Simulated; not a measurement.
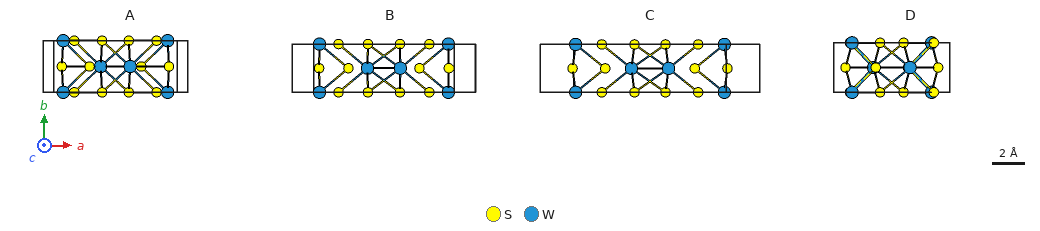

4 geometries from one relaxation of crystalline WS$_{2}$ (a generated structure, set up in C2/m) (coarse preliminary run), in shuffled order. Style: ball-and-stick. Shown: the conventional cell (2 times the calculation's cell), along the c axis. Lengths and directions refer to the drawn axes.

Case: P → S on all its sites, cell and atoms relaxed.

The calculation used an electronic-structure code, DFT PBEsol, scalar-relativistic, plane waves, PAW. Settings: plane-wave cutoff 420 eV; k-point mesh 8 × 8 × 4; occupations gaussian; smearing width 0.1 eV; no spin polarisation; cell and atoms relaxed; force threshold 0.05 eV/Å; at most 60 steps.

### Order the frames from highest to lowest energy.

D, A, B, C. They are steps 0, 4, 12, 22, at +479 meV per atom, +237 meV per atom, +28.6 meV per atom relative to the last. After 19 accepted moves (22 points after the start) the energy has fallen by 479 meV per atom. The largest force component goes from 1.3 to 0.03 eV/Å. Pressure: 10.48 GPa at the start and 0.08 GPa at the end. At 3 points the geometry stayed and the basis and grid were re-selected for the new cell (energy shift of 35.7 meV per atom at most each time). The largest moves relative to the cell, 0.49 Å, are those of S atoms. Largest moves by element: S 0.49 Å, W 0.38 Å. Cell: a 8.396 → 13.204 Å (+57.3 %), b 3.125 → 3.022 Å (−3.3 %), c 7.397 → 7.476 Å (+1.1 %), β 119.2° → 133.7°. Volume +27.3 %. Near-neighbour distances that change, for instance: S–W 2.501 → 4.635 Å, S–S 2.696 → 4.280 Å, S–S 2.172 → 3.616 Å, S–S 2.596 → 3.598 Å. Near contacts open, among them: S–S (2.17 → 3.62 Å), S–W (2.50 → 4.63 Å). Among the angles between lasting bonds that change: W–S–W 115.8° → 84.1°, W–S–W 78.4° → 69.8°, W–S–W 114.4° → 110.1°. The space group stays C2/m (No. 12).

The PBEsol cell relaxation behind this (6 atoms in its input) took 4.6 min on one thread of Arm Neoverse V2, with a peak memory of 0.55 GiB. Launch command: `dft run input.yaml --threads 1 --pin off --max-ram 2560MiB --backend cpu --events-out ev --progress --plain --runs-dir out`. The host was shared, and the program was a development build.
